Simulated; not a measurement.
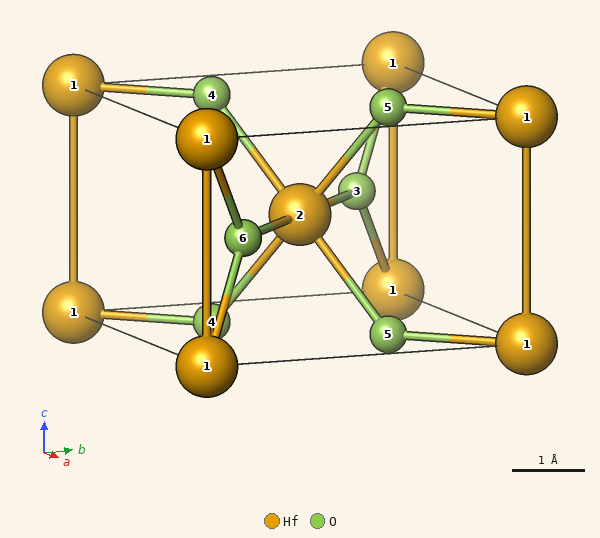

*The input geometry (ball-and-stick view of the cell of the calculation, seen slightly off an axis; atoms are numbered from 1 in the order of the input).*

## Single-point calculation of HfO$_{2}$

System: HfO$_{2}$ (P4₂/mnm, 6 atoms in the cell).
Method: DFT, PBEsol, plane waves, PAW, no spin polarisation.

The structure derives from a Materials Project entry. The geometry comes from this level: r2SCAN. It belongs to a series of runs on one base structure; here: basis.ecutrho_ratio = 12. Figures and captions count atoms from 1; the log counts them from 0 in places.

What the program printed:
```
scf.n_extra_bands = 5 over 38 filled bands (N_el = 76.0): the run solves 43 bands
Engine: dft, aarch64-unknown-linux-gnu
Pseudopotentials: kind: paw
Pseudopotential: Hf, paw, valence charge 26, recommended cutoff 420 eV (normal), Hf.paw
Pseudopotential: O, paw, valence charge 6, recommended cutoff 420 eV (normal), O.paw
Functional definition: PBEsol
  exchange = pbesol_x
  correlation = pbesol_c
Crystal: 6 atoms, lattice volume = 75.377 Å³
Basis set: ecut = 420 eV, 1487 PW (Γ), exchange–correlation on 120×120×80 points (8 copies of the dense FFT grid, shifted against one another)
Bands: 43, of which v1, the nominal top of the filled ones, is band 38 counted from 1 (37 counted from 0)
Symmetry: 16 space group operations
Space group: P42/mnm (ITA 136), of the structure as read, at distance tolerance 4.2e-5 Å
k-points: 24 of 96
Non-local potential: Hf, projectors of the file, l = 0: 3, l = 1: 2, l = 2: 2, l = 3: 3
Non-local potential: O, projectors of the file, l = 0: 2, l = 1: 2, l = 2: 1
PAW form: soft (Blöchl's): semilocal exchange-correlation on the pseudo side does not see the compensation charge
PAW frozen core: Hf, regenerated for the run's functional, and the local potential with it (the file was generated under x = pbe(κ = 0.804, μ = 0.2195149727645171), c = pbe(β = 0.06672455060314922))
PAW frozen core: O, regenerated for the run's functional, and the local potential with it (the file was generated under x = pbe(κ = 0.804, μ = 0.2195149727645171), c = pbe(β = 0.06672455060314922))
PAW one-centre angular grid: Hf, 590 points (default); XC on 64 Gauss nodes
PAW one-centre angular grid: O, 110 points (default); XC on 64 Gauss nodes
Initial density: superposition of atomic densities (neutral atoms: chi_scale 0, normalization atom), corrected by the library's trained network
Initial wavefunctions: pseudopotential atomic-orbital guess
Functional: x = pbesol(κ = 0.804, μ = 0.12345679012345678), c = pbesol(β = 0.046)
SCF iter   1: F=—  HF=-33450.266264 eV  |F-HF|=—  |Δ(HF+E_count)|=         —  Δρ=1.60e-2  dr2=1.55e-1  ethr=1.77e-3  ⟨swp⟩=3.6  Hψ=3006  notcnv=0  defer=41
preconditioner: auto → Resta (q_TF=auto, 2.732 Å⁻¹)  ε∞=5.6  [insulator: Δε(μ)=3.680 eV  Ē_g=16.844 eV  n_scr=30 (ndim 8)  ℏωp=36.3 eV  f_vac=0.090  ε∞_Penn≈5.6]
SCF iter   2: F=—  HF=-33450.227469 eV  |F-HF|=—  |Δ(HF+E_count)|=   3.88e-2  Δρ=2.65e-3  dr2=2.92e-3  ethr=2.04e-4  ⟨swp⟩=2.3  Hψ=1968  notcnv=0  defer=70
SCF iter   3: F=—  HF=-33450.227178 eV  |F-HF|=—  |Δ(HF+E_count)|=   2.91e-4  Δρ=1.34e-3  dr2=1.01e-3  ethr=3.84e-6  ⟨swp⟩=2.0  Hψ=1754  notcnv=0  defer=72
SCF iter   4: F=—  HF=-33450.227302 eV  |F-HF|=—  |Δ(HF+E_count)|=   1.24e-4  Δρ=5.51e-4  dr2=2.11e-4  ethr=1.33e-6  ⟨swp⟩=2.7  Hψ=2052  notcnv=0  defer=60
SCF iter   5: F=—  HF=-33450.227168 eV  |F-HF|=—  |Δ(HF+E_count)|=   1.34e-4  Δρ=1.44e-4  dr2=1.35e-5  ethr=2.77e-7  ⟨swp⟩=2.0  Hψ=1871  notcnv=0  defer=31
SCF iter   6: F=—  HF=-33450.227178 eV  |F-HF|=—  |Δ(HF+E_count)|=   1.04e-5  Δρ=2.57e-5  dr2=4.69e-7  ethr=1.78e-8  ⟨swp⟩=2.0  Hψ=1916  notcnv=0  defer=24
SCF iter   7: F=-33450.227179 eV  HF=-33450.227179 eV  |F-HF|=9.14e-9  |Δ(HF+E_count)|=   1.43e-7  Δρ=6.53e-6  dr2=3.49e-8  ethr=1.32e-10  ⟨swp⟩=10.3  Hψ=5023  notcnv=0
SCF 1 converged in 7 iterations: F = -33450.227179 eV  dr2 = 3.49e-8
  greatest PAW one-centre occupation: 0.999 electrons in one spin orbital (limit 2), on the Hf atom at site 1 (counted from 0), in its partial waves of l = 3
```

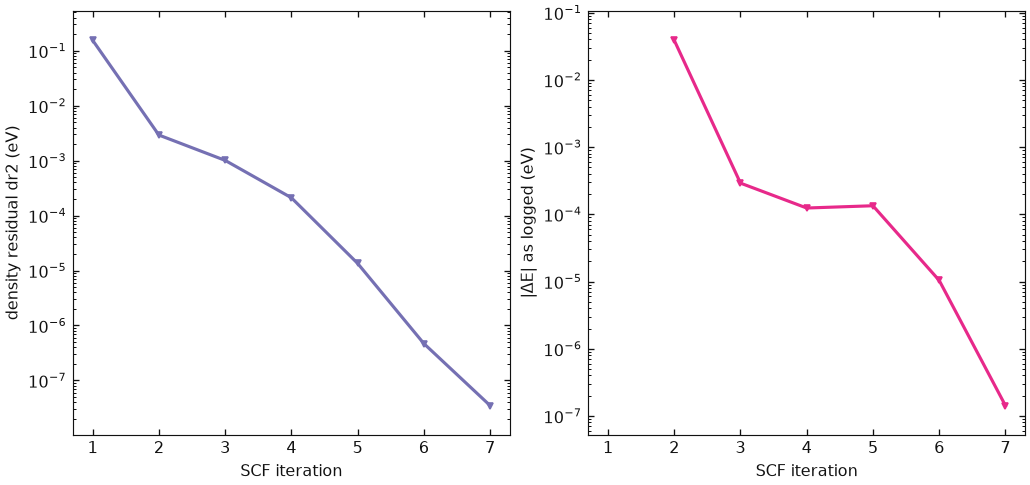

*Convergence of the self-consistent field: density residual dr2 and size of the energy change against the SCF iteration.*

The residual falls at every step.

```
SCF converged after 7 iterations
Free energy (F): -33450.227179 eV
Harris-Foulkes:  -33450.227179 eV  (|F-HF|=9.14e-9)
Internal energy: -33450.227179 eV  (E = F + TS)
E sigma→0 (E₀):  -33450.227179 eV
Fermi energy:    12.268714 eV
--- Per-component energies (eV) ---
  E_band       = -133.924140
  E_kinetic    = 1539.452978
  E_local      = -13029.726013  (includes V_loc(G=0)·N_el)
  E_nonlocal   = -2280.844705
  E_hartree    = 5921.042231
  E_xc         = -885.281822
  E_vxc        = -903.906256  (∫ρ·V_xc dr)
  E_paw        = -14223.798882  (= ΣΔE_a)
  E_vpaw       = 2699.008371  (= ΣTr[D̂ρ^β])
  E_aug_tail   = 0.000006  (compensation charges beyond the density's cutoff)
  E_ewald      = -10493.714306
  E_core_change = 2.643335  (= ΣΔE_core)
  E_smearing   = -0.000000  (= −TS)
  E_closure    = 0.000000  (closes the sum)
  Σ components = -33450.227179   (vs F -33450.227179, Δ=0.00e0)
--- Forces (eV/Å), atoms counted from 1 ---
  atom   1  Hf     0.00000000    -0.00000000    -0.00000000
  atom   2  Hf     0.00000000    -0.00000000    -0.00000000
  atom   3  O     -0.02002921     0.02002921    -0.00000000
  atom   4  O      0.02002921     0.02002921    -0.00000000
  atom   5  O     -0.02002921    -0.02002921     0.00000000
  atom   6  O      0.02002921    -0.02002921     0.00000000
  max |Σ_I F_I| component: 3.47e-18 eV/Å
--- Stress (GPa, compression-positive) ---
       -1.264976       0.000000       0.000000
        0.000000      -1.264976       0.000000
        0.000000       0.000000      -2.097838
  P = ⅓ Tr σ = -1.5426 GPa (-15.426 kbar)
--- Band table (eV; the first three rows and the last of 24) ---
  k-point 0: bands = ["-48.0619", "-48.0524", "-17.0442", "-17.0442", "-16.7584", "-16.7584", "-16.6441", "-16.5842", "-5.2923", "-4.4960", "-3.4023", "-3.4023", "2.0514", "2.0514", "2.0591", "2.0911", "2.0911", "2.0931", "2.0976", "2.0976", "2.1206", "2.1274", "2.1445", "2.1482", "2.2356", "2.2356", "6.7294", "7.2516", "7.9252", "8.7392", "8.7392", "10.4552", "10.4552", "10.6907", "11.6198", "11.8724", "11.8724", "12.2687", "16.1389", "16.3133", "17.4295", "17.7844", "17.7844"]
  k-point 1: bands = ["-48.0562", "-48.0480", "-17.0001", "-17.0001", "-16.8005", "-16.7554", "-16.7554", "-16.7522", "-4.9784", "-4.2750", "-3.5794", "-3.5794", "2.0594", "2.0594", "2.0690", "2.0926", "2.0950", "2.0950", "2.0988", "2.0988", "2.1160", "2.1208", "2.1320", "2.1425", "2.2115", "2.2115", "7.1774", "7.5843", "8.2122", "8.7203", "8.7203", "9.9498", "10.7224", "10.7544", "10.7544", "11.5318", "11.5318", "12.0785", "16.6625", "17.0888", "17.2505", "17.7339", "17.7339"]
  k-point 2: bands = ["-48.0443", "-48.0396", "-17.0950", "-17.0706", "-16.8993", "-16.8993", "-16.7604", "-16.7604", "-4.3146", "-3.9248", "-3.9248", "-3.8906", "2.0793", "2.0793", "2.0848", "2.0967", "2.0967", "2.0991", "2.1065", "2.1065", "2.1066", "2.1075", "2.1082", "2.1542", "2.1663", "2.1663", "8.1951", "8.2081", "8.7757", "8.8864", "8.8864", "9.0232", "9.4513", "10.7180", "10.7180", "11.1977", "11.1977", "11.3615", "17.2134", "17.5222", "18.0105", "18.0105", "18.1667"]
  k-point 23: bands = ["-48.0368", "-48.0368", "-17.2267", "-17.2267", "-16.8229", "-16.8229", "-16.7955", "-16.7955", "-4.1511", "-4.1511", "-3.7643", "-3.7643", "2.0859", "2.0859", "2.0967", "2.0967", "2.0985", "2.0985", "2.1043", "2.1043", "2.1044", "2.1044", "2.1416", "2.1416", "2.1525", "2.1525", "8.1593", "8.1593", "8.2529", "8.2529", "9.1960", "9.1960", "10.2702", "10.2702", "11.2070", "11.2070", "11.7963", "11.7963", "17.3274", "17.3274", "18.0384", "18.0384", "18.6283"]
```

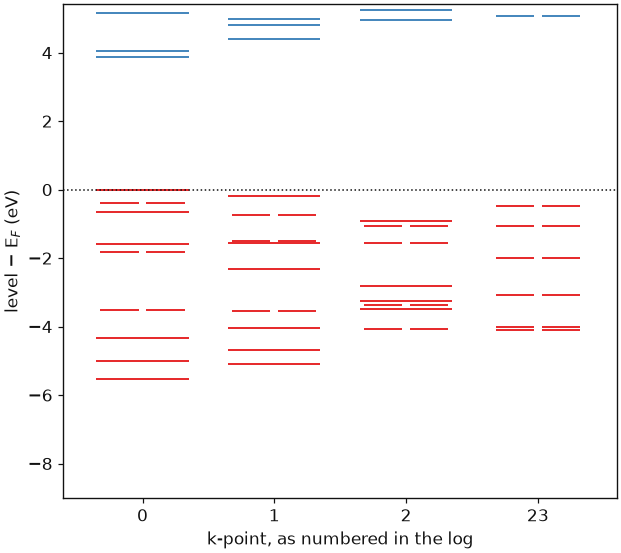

*Kohn–Sham levels near the Fermi level (dotted) at the few k-points that the log prints; levels within 0.02 eV of each other stand side by side.*

Among these points the highest filled and lowest empty levels are 3.87 eV apart, which is the gap on the mesh.

This output came from the following input.

The input:
```yaml
crystal:
  lattice:
    - [4.8382983968, 0.0, 0.0]
    - [0.0, 4.8382983968, 0.0]
    - [0.0, 0.0, 3.2199930757]
  atoms:
    - { symbol: Hf, position: [0.0, 0.0, 0.0] }
    - { symbol: Hf, position: [0.5, 0.5, 0.5] }
    - { symbol: O, position: [0.1949543471, 0.8050456529, 0.5] }
    - { symbol: O, position: [0.3050456529, 0.3050456529, 0.0] }
    - { symbol: O, position: [0.6949543471, 0.6949543471, 0.0] }
    - { symbol: O, position: [0.8050456529, 0.1949543471, 0.5] }
kpoints:
  mp_grid: { grid: [4, 4, 6] }
hamiltonian:
  xc: pbesol
scf:
  occupations: { method: fixed }
  n_extra_bands: 5
  max_iter: 60
output:
  forces: true
  stress: true
  eigenvalues: true
basis:
  ecutrho_ratio: 12
```

Run as:
```bash
dft run input.yaml --threads 4 --pin off --max-ram 4608MiB --backend cpu --events-out ev --progress --plain --runs-dir out
```

Key numbers:

| quantity | value |
| --- | --- |
| outcome | converged |
| space group (tolerance 0.01 Å) | P4₂/mnm (136) |
| electrons treated | 76 |
| free energy | −33450.2272 eV |
| Fermi energy | 12.269 eV |
| gap on the k-point mesh | 3.87 eV |
| pressure | −1.54 GPa |
| largest force (length of the vector) | 0.028 eV/Å |
| hardware | 4 threads of Arm Neoverse N1, 60 GiB of memory available, shared host |
| wall time | 3.1 s (CPU time 11 s) |
| peak memory | 0.51 GiB |

Notes:

Settings noted for this run: basis.ecutrho_ratio = 12. Spin–orbit coupling is left out, which matters for Hf.
